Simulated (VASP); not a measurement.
**Run report: TiAl, geometry relaxation (part 2 of 2)**

TiAl (Pm-3m, 2 atoms in the cell); Kohn-Sham DFT of a periodic cell, PBEsol, VASP PAW PBE potentials, recommended, spin-polarised (VASP 6.6.1); cutoff 180 eV, 8×8×8 k-mesh, fermi-dirac of 0.1 eV, collinear spins. The structure derives from a Materials Project entry. Some settings of this run were made unusual or wrong on purpose. The geometry was changed: volume scaled by 1.15.

Geometry of the input (Å; fractional positions):
```
3.3307  0.0000  0.0000
0.0000  3.3307  0.0000
0.0000  0.0000  3.3307
Ti 0.0000  0.0000  0.0000
Al 0.5000  0.5000  0.5000
```

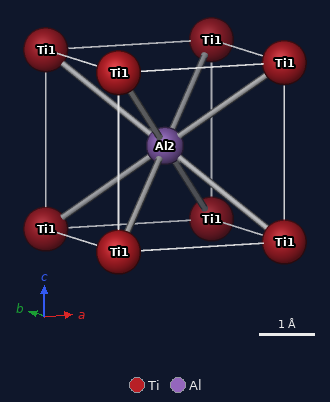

*The input geometry (ball-and-stick view of the cell of the calculation, seen slightly off an axis; atoms are numbered from 1 in the order of the input).*

## Parts of OUTCAR, continued
```
   k-points           NKPTS =     35   k-points in BZ     NKDIM =     35   number of bands    NBANDS=     11
   number of dos      NEDOS =    301   number of ions     NIONS =      2
   total plane-waves  NPLWV =   1728
   dimension x,y,z NGX =    12 NGY =   12 NGZ =   12
   dimension x,y,z NGXF=    18 NGYF=   18 NGZF=   18
   ions per type =               1   1
   NGX,Y,Z   is equivalent  to a cutoff of   5.99,  5.99,  5.99 a.u.
   NGXF,Y,Z  is equivalent  to a cutoff of   8.98,  8.98,  8.98 a.u.
 SYSTEM =  unknown system
   PREC   = low       normal or accurate (medium, high low for compatibility)
   ISTART =      0    job   : 0-new  1-cont  2-samecut
   ICHARG =      2    charge: 1-file 2-atom 10-const
   ISPIN  =      2    spin polarized calculation?
   LNONCOLLINEAR =      F non collinear calculations
   LSORBIT =      F    spin-orbit coupling
   LASPH  =      T    aspherical Exc in radial PAW
   ENCUT  =  180.0 eV  13.23 Ry    3.64 a.u.   3.64  3.64  3.64*2*pi/ulx,y,z
   NELM   =     78;   NELMIN=  2; NELMDL= -5     # of ELM steps
   EDIFF  = 0.1E-05   stopping-criterion for ELM
   LREAL  =      F    real-space projection
   EDIFFG = -.2E-01   stopping-criterion for IOM
   NSW    =     30    number of steps for IOM
   IBRION =      2    ionic relax: 0-MD 1-quasi-New 2-CG
   NFREE  =      1    steps in history (QN), initial steepest desc. (CG)
   ISIF   =      2    stress and relaxation
   ISYM   =      2    0-nonsym 1-usesym 2-fastsym
   POTIM  = 0.5000    time-step for ionic-motion
   TEBEG  =    0.0;   TEEND  =   0.0 temperature during run
   PSTRESS=    0.0 pullay stress
   NELECT =      15.0000    total number of electrons
   NUPDOWN=      -1.0000    fix difference up-down
   EMIN   =  10.00;   EMAX   =-10.00  energy-range for DOS
   EFERMI =   0.00;   METHOD = LEGACY
   ISMEAR =    -1;   SIGMA  =   0.10  broadening in eV -4-tet -1-fermi 0-gaus
   EFERMI_NEDOS =   21; number of points for ismear=-14 and -15
   IALGO  =     38    algorithm
   IMIX   =      4    mixing-type and parameters
     AMIX     =   0.40;   BMIX     =  1.00
     AMIX_MAG =   1.60;   BMIX_MAG =  1.00
  volume/ion in A,a.u.               =      18.47       124.67
  Fermi-wavevector in a.u.,A,eV,Ry     =   1.212197  2.290721 19.992709  1.469423
  Thomas-Fermi vector in A             =   2.347689
   LORBIT       =     11    0 simple, 1 ext, 2 COOP (PROOUT), +10 PAW based schemes
   GGA     = PS    functional components
   LHFCALC =     F    Hartree Fock is set to
   AEXX    =    0.0000 exact exchange contribution
   IVDW    =     0    specifies the selected vdW correction
   LEPSILON=     F    determine dielectric tensor
   LRPA    =     F    only Hartree local field effects (RPA)
 conjugate gradient relaxation of ions
 spin polarized calculation
  energy-cutoff  :      180.00
  volume of cell :       36.95
 maximum number of plane-waves:       216
   NGX =  7   NGY =  7   NGZ =  7

 number of electron      14.9998036 magnetization      -0.0000836

 number of electron      14.9998038 magnetization       0.0001510

 Free energy of the ion-electron system (eV)
  ---------------------------------------------------
  ext. energy  EPLUGINS =         0.00000000
  ---------------------------------------------------
  free energy    TOTEN  =       -12.64505680 eV

  energy without entropy =      -12.55343490  energy(sigma->0) =      -12.59924585

 E-fermi :   7.2972     XC(G=0): -10.5936     alpha+bet :-14.2461

 val. band max:        7.2754182880   @ k =   0.5000   0.5000   0.2500
 cond. band min:       7.3274677289   @ k =   0.3750   0.1250   0.0000
 fundamental gap:      0.0520494409
 Fermi energy:         7.2972199922

 spin component 1

 k-point     1 :       0.0000    0.0000    0.0000
  band No.  band energies     occupation
      1     -50.1195      1.00000
      2     -26.4576      1.00000
      3     -26.4576      1.00000
      4     -26.4576      1.00000
      5      -1.0636      1.00000
      6       6.1088      0.99999
      7       6.1088      0.99999
      8       8.9154      0.00000
      9       8.9154      0.00000
     10       8.9154      0.00000
     11      11.1252      0.00000

 k-point     2 :       0.1250    0.0000    0.0000
  band No.  band energies     occupation
      1     -50.1129      1.00000
      2     -26.4741      1.00000
      3     -26.4517      1.00000
      4     -26.4517      1.00000
      5      -0.8442      1.00000
      6       5.9666      1.00000
      7       6.2452      0.99997
      8       8.5504      0.00000
      9       8.5504      0.00000
     10       8.9186      0.00000
     11      10.3470      0.00000

 k-point     3 :       0.2500    0.0000    0.0000
  band No.  band energies     occupation
      1     -50.1513      1.00000
      2     -26.5231      1.00000
      3     -26.4662      1.00000
      4     -26.4662      1.00000
      5      -0.2701      1.00000
      6       5.2068      1.00000
      7       6.4177      0.99985
      8       7.8885      0.00270
      9       7.8885      0.00270
     10       8.9153      0.00000
     11       9.6029      0.00000

 k-point     4 :       0.3750    0.0000    0.0000
  band No.  band energies     occupation
      1     -50.1199      1.00000
      2     -26.5346      1.00000
      3     -26.4584      1.00000
      4     -26.4584      1.00000
      5       0.7088      1.00000
      6       3.8479      1.00000
      7       6.6672      0.99817
      8       7.5513      0.07303
      9       7.5513      0.07303
     10       9.0251      0.00000
     11       9.8200      0.00000

 k-point     5 :       0.5000    0.0000    0.0000
  band No.  band energies     occupation
      1     -50.1710      1.00000
      2     -26.5659      1.00000
      3     -26.4780      1.00000
      4     -26.4780      1.00000
      5       1.5238      1.00000
      6       2.7413      1.00000
      7       6.7551      0.99560
      8       7.3809      0.30216
      9       7.3809      0.30216
     10       8.8058      0.00000
     11       9.7561      0.00000

 [... the levels of 18 k-points are left out ...]

 k-point    24 :       0.5000    0.3750    0.1250
  band No.  band energies     occupation
      1     -50.1030      1.00000
      2     -26.5333      1.00000
      3     -26.5201      1.00000
      4     -26.4709      1.00000
      5       2.5837      1.00000
      6       4.6441      1.00000
      7       5.5394      1.00000
      8       6.8193      0.99167
      9       8.0488      0.00054
     10       8.0774      0.00041
     11       9.8492      0.00000

 [... further k-points ...]

 spin component 2

 k-point     1 :       0.0000    0.0000    0.0000
  band No.  band energies     occupation
      1     -50.1194      1.00000
      2     -26.4575      1.00000
      3     -26.4575      1.00000
      4     -26.4575      1.00000
      5      -1.0636      1.00000
      6       6.1089      0.99999
      7       6.1089      0.99999
      8       8.9155      0.00000
      9       8.9155      0.00000
     10       8.9155      0.00000
     11      11.1252      0.00000

 k-point     2 :       0.1250    0.0000    0.0000
  band No.  band energies     occupation
      1     -50.1128      1.00000
      2     -26.4740      1.00000
      3     -26.4516      1.00000
      4     -26.4516      1.00000
      5      -0.8441      1.00000
      6       5.9667      1.00000
      7       6.2452      0.99997
      8       8.5505      0.00000
      9       8.5505      0.00000
     10       8.9187      0.00000
     11      10.3470      0.00000

 k-point     3 :       0.2500    0.0000    0.0000
  band No.  band energies     occupation
      1     -50.1512      1.00000
      2     -26.5230      1.00000
      3     -26.4661      1.00000
      4     -26.4661      1.00000
      5      -0.2701      1.00000
      6       5.2069      1.00000
      7       6.4178      0.99985
      8       7.8886      0.00269
      9       7.8886      0.00269
     10       8.9154      0.00000
     11       9.6029      0.00000

 k-point     4 :       0.3750    0.0000    0.0000
  band No.  band energies     occupation
      1     -50.1198      1.00000
      2     -26.5345      1.00000
      3     -26.4583      1.00000
      4     -26.4583      1.00000
      5       0.7089      1.00000
      6       3.8480      1.00000
      7       6.6673      0.99817
      8       7.5514      0.07295
      9       7.5515      0.07295
     10       9.0252      0.00000
     11       9.8200      0.00000

 k-point     5 :       0.5000    0.0000    0.0000
  band No.  band energies     occupation
      1     -50.1709      1.00000
      2     -26.5658      1.00000
      3     -26.4779      1.00000
      4     -26.4779      1.00000
      5       1.5238      1.00000
      6       2.7414      1.00000
      7       6.7552      0.99559
      8       7.3810      0.30190
      9       7.3810      0.30190
     10       8.8059      0.00000
     11       9.7561      0.00000

 [... the levels of 18 k-points are left out ...]

 k-point    24 :       0.5000    0.3750    0.1250
  band No.  band energies     occupation
      1     -50.1029      1.00000
      2     -26.5332      1.00000
      3     -26.5200      1.00000
      4     -26.4708      1.00000
      5       2.5837      1.00000
      6       4.6441      1.00000
      7       5.5394      1.00000
      8       6.8194      0.99166
      9       8.0489      0.00054
     10       8.0775      0.00041
     11       9.8492      0.00000

 [... further k-points ...]

------------------------ aborting loop because EDIFF is reached ----------------------------------------

  FORCE on cell =-STRESS in cart. coord.  units (eV):
  Direction    XX          YY          ZZ          XY          YZ          ZX
  --------------------------------------------------------------------------------------
  -------------------------------------------------------------------------------------
  Total      -11.8609519    -11.8609519    -11.8609519      0.0000000     -0.0000000      0.0000000
  in kB     -514.3212570   -514.3212570   -514.3212570      0.0000000     -0.0000000      0.0000000
  external PRESSURE =    -514.3212570 kB  Pullay stress =       0.0000000 kB

 VOLUME and BASIS-vectors are now :
 -----------------------------------------------------------------------------
  energy-cutoff  :      180.00
  volume of cell :       36.95
      direct lattice vectors                 reciprocal lattice vectors
     3.330672142  0.000000000  0.000000000     0.300239699  0.000000000  0.000000000
     0.000000000  3.330672142  0.000000000     0.000000000  0.300239699  0.000000000
     0.000000000  0.000000000  3.330672142     0.000000000  0.000000000  0.300239699

 POSITION                                       TOTAL-FORCE (eV/Angst)
 -----------------------------------------------------------------------------------
      0.00000      0.00000      0.00000         0.000000      0.000000      0.000000
      1.66534      1.66534      1.66534         0.000000      0.000000      0.000000
 -----------------------------------------------------------------------------------
    total drift:                                0.000000     -0.000000     -0.000000

  FREE ENERGIE OF THE ION-ELECTRON SYSTEM (eV)
  ---------------------------------------------------
  free  energy   TOTEN  =       -12.6450567951 eV

  energy  without entropy=      -12.5534348999  energy(sigma->0) =      -12.59924585

 reached required accuracy - stopping structural energy minimisation

 total charge

# of ion       s       p       d       tot
------------------------------------------
    1        2.116   6.113   2.005  10.235
    2        0.417   0.354   0.000   0.771
--------------------------------------------------
tot          2.533   6.467   2.005  11.005

 magnetization (x)

# of ion       s       p       d       tot
------------------------------------------
    1        0.000   0.000   0.000   0.000
    2       -0.000  -0.000   0.000  -0.000
--------------------------------------------------
tot         -0.000   0.000   0.000   0.000
```

## CONTCAR
```
TiAl
   1.00000000000000
     3.3306721417000000    0.0000000000000000    0.0000000000000000
     0.0000000000000000    3.3306721417000000    0.0000000000000000
     0.0000000000000000    0.0000000000000000    3.3306721417000000
  Ti              Al
     1     1
Selective dynamics
Direct
     0.0000000000000000    0.0000000000000000    0.0000000000000000   F   F   F
     0.5000000000000000    0.5000000000000000    0.5000000000000000   T   T   T

  0.00000000E+00  0.00000000E+00  0.00000000E+00
  0.00000000E+00  0.00000000E+00  0.00000000E+00
```

Command: `mpirun -np 1 vasp_std > vasp.out`.
